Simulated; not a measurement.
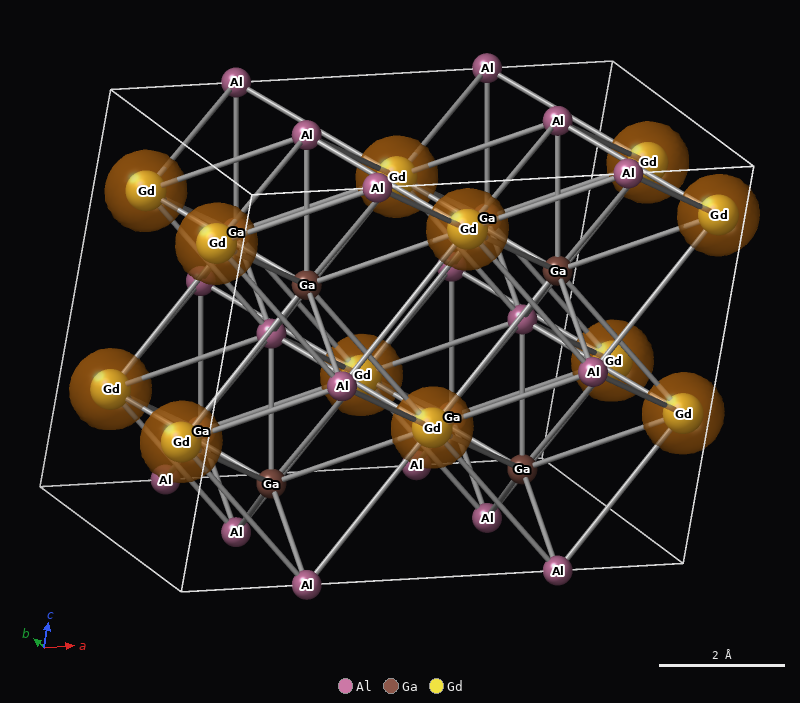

Figure. GdAlGa. Isosurface of the spin density (up minus down) at +1.5 e/Å³ (orange), seen slightly off an axis. Sticks mark near contacts.

Space group P-6m2; a cell that goes back to a database of computed crystals (as listed there, or changed since), not necessarily the ambient phase; spin-polarised.

Computed with an electronic-structure code, DFT r2SCAN, scalar-relativistic, plane waves, PAW.

Which atoms carry the moments, and with what signs?

The largest spin moments sit on Gd: +7.2 μB (×8) in one cell of 24 atoms: parallel moments (a ferromagnetic arrangement) in this solution. The cell of the calculation (24 atoms) carries 58.9 μB of net spin moment.

The r2SCAN single point behind this (24 atoms in its input) took 1.7 min (wall time) on 8 threads of Arm Neoverse V2, with a peak memory of 5.5 GiB. The host was shared with other jobs. The program was a development build.
